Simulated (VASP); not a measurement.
## A series of single points on BeS

System: BeS (F-43m, 2 atoms in the cell).
Method: Kohn-Sham DFT of a periodic cell, PBE, VASP PAW PBE potentials, recommended, no spin polarisation (VASP 6.6.1).

The 7 runs differ only in the geometry, by an even scaling of the cell at fixed fractional positions. The structure derives from an entry of the Crystallography Open Database.

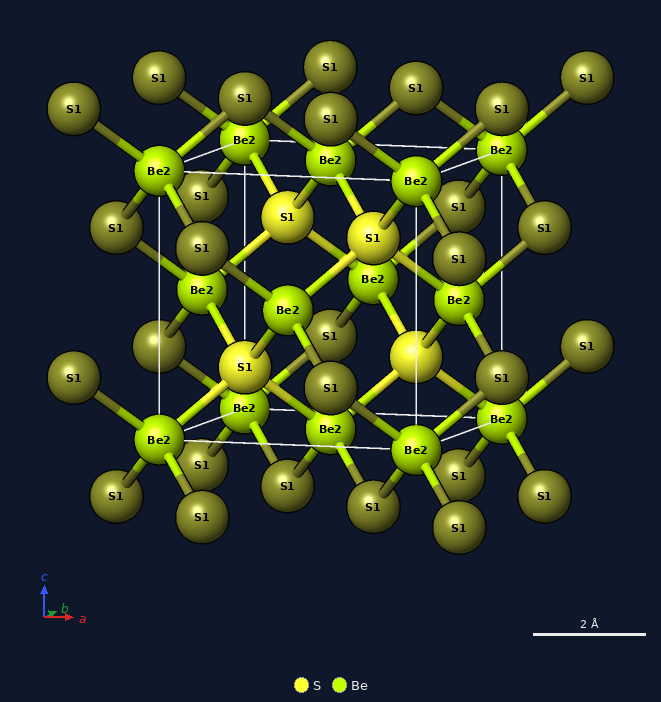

Figure 1. The structure of run 4 (ball-and-stick view of the cell 4 times as large as that of the calculation, set on its symmetry axes, seen slightly off an axis; neighbours outside the cell are drawn fainter; atoms are numbered from 1 in the order of the input).

## INCAR of run 4
```
SYSTEM = BeS
  PREC = Accurate
  ENCUT = 520
  EDIFF = 1E-7
  ISMEAR = -1
  SIGMA = 0.05
  LREAL = .FALSE.
  LASPH = .TRUE.
  NELM = 80
  ALGO = Normal
  ISIF = 2
  LWAVE = .FALSE.
  LCHARG = .TRUE.
  GGA = PE
  LELF = .TRUE.
  LVHAR = .TRUE.
  NBANDS = 11
```

## KPOINTS of run 4
```
regular mesh
0
G
  9 9 9
  0 0 0
```

## POSCAR of run 4
```
BeS
1.0
    0.0000000000      2.4250000000      2.4250000000
    2.4250000000      0.0000000000      2.4250000000
    2.4250000000      2.4250000000      0.0000000000
S Be
1 1
Direct
    0.7500000000      0.7500000000      0.7500000000
    0.0000000000      0.0000000000      0.0000000000
```

Command:
```bash
cat potpaw_PBE.64/S/POTCAR potpaw_PBE.64/Be/POTCAR > POTCAR
mpirun -np 1 vasp_std > vasp.out
```

Run 6 has the same physical settings and fractional positions; its lattice vectors (Å) are:
```
   0.000000    2.456912    2.456912
   2.456912    0.000000    2.456912
   2.456912    2.456912    0.000000
```

## Results, with one run withheld

```csv
run,volume per atom (Å³),"free energy per atom, from the lowest run given (meV)",pressure (GPa),gap on the mesh (eV)
1,13.405,27.06,8.40,3.06
2,13.690,14.29,5.89,3.11
3,13.975,5.78,3.62,3.16
4,14.261,1.13,1.55,3.20
5,14.546,0.00,−0.33,3.25
6,14.831,?,?,?
7,15.116,7.06,−3.61,3.32
```

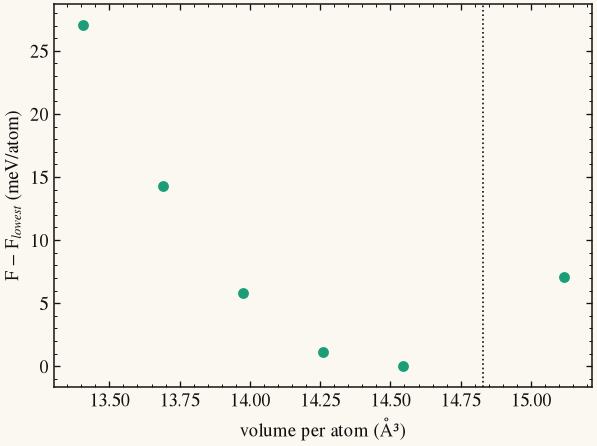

Figure 2. Free energy per atom of the runs given; the dotted line marks run 6.

Estimate the energy of run 6 from the others.

A cubic polynomial in V^(−2/3) (the Birch–Murnaghan form), fitted to the 6 runs given, misses them by at most 0.01 meV per atom. With x = V^(−2/3) − 0.17096 Å⁻², it reads F = 2.5404 + 1853 x + 3.3228e+05 x² − 1.7984e+05 x³ (meV per atom). At run 6 it gives 2.08 meV per atom, and the run itself gives 2.07. The slope of the fit gives a pressure −dF/dV of −2.01 GPa there, and the run prints −2.05 GPa. The fit has its minimum at 14.499 Å³ per atom, where V d²F/dV² gives 92.7 GPa: the bulk modulus at this level, since symmetry fixes the shape and the positions. The gap on the mesh goes, without turning, from 3.06 eV in run 1 to 3.32 eV in run 7; run 6 has 3.29 eV. These are gaps of this functional on this mesh, which can miss the band edges; they aren't the measured gap.

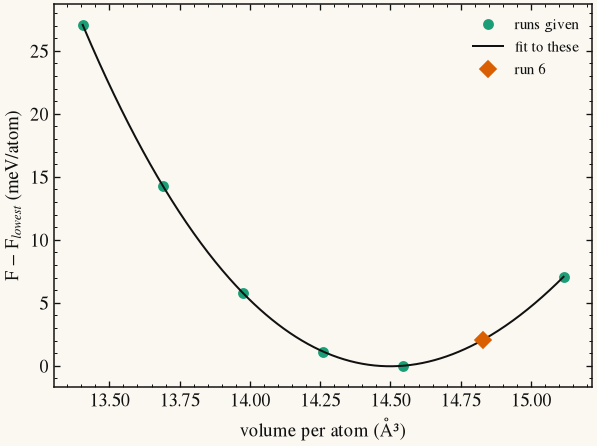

Figure 3. The fit and the withheld run.

## OSZICAR and lines of OUTCAR (run 6)
```
N       E                     dE             d eps       ncg     rms          rms(c)
DAV:   1     0.204743341881E+02    0.20474E+02   -0.37876E+03   770   0.618E+02
DAV:   2    -0.893257620806E+01   -0.29407E+02   -0.28293E+02  1003   0.117E+02
DAV:   3    -0.101579816279E+02   -0.12254E+01   -0.12233E+01  1022   0.239E+01
DAV:   4    -0.101648822811E+02   -0.69007E-02   -0.68996E-02   924   0.207E+00
DAV:   5    -0.101649433764E+02   -0.61095E-04   -0.61095E-04   984   0.191E-01    0.537E+00
DAV:   6    -0.100418891647E+02    0.12305E+00   -0.12384E-01   872   0.162E+00    0.367E+00
DAV:   7    -0.100077759470E+02    0.34113E-01   -0.10415E-01   933   0.167E+00    0.104E+00
DAV:   8    -0.100091006203E+02   -0.13247E-02   -0.65991E-03  1012   0.404E-01    0.127E-01
DAV:   9    -0.100091895997E+02   -0.88979E-04   -0.49874E-04   951   0.140E-01    0.270E-02
DAV:  10    -0.100092483103E+02   -0.58711E-04   -0.88135E-05   902   0.550E-02    0.132E-02
DAV:  11    -0.100092525582E+02   -0.42478E-05   -0.15782E-05   992   0.204E-02    0.933E-03
DAV:  12    -0.100092528768E+02   -0.31862E-06   -0.47765E-07   948   0.460E-03    0.189E-03
DAV:  13    -0.100092530118E+02   -0.13504E-06   -0.95560E-08   892   0.176E-03    0.274E-03
DAV:  14    -0.100092529506E+02    0.61177E-07   -0.13218E-08   439   0.532E-04
   1 F= -.10009253E+02 E0= -.10009253E+02  d E =-.290364E-10
[... from OUTCAR:]
  free energy    TOTEN  =       -10.00925295 eV
  energy without entropy =      -10.00925295  energy(sigma->0) =      -10.00925295
 E-fermi :   4.7713     XC(G=0):  -9.5693     alpha+bet :-11.1908
  free  energy   TOTEN  =       -10.0092529506 eV
  energy  without entropy=      -10.0092529506  energy(sigma->0) =      -10.00925295
```

Wall time of the runs with 2 atoms in the input: PBE single point, 12 s; PBE equation of state (6 runs), 12 to 16 s each. They ran on one MPI rank of Intel Xeon Platinum 8488C (Sapphire Rapids). The times give a sense of scale, and aren't a controlled comparison. The hosts were shared, so the times are rough.
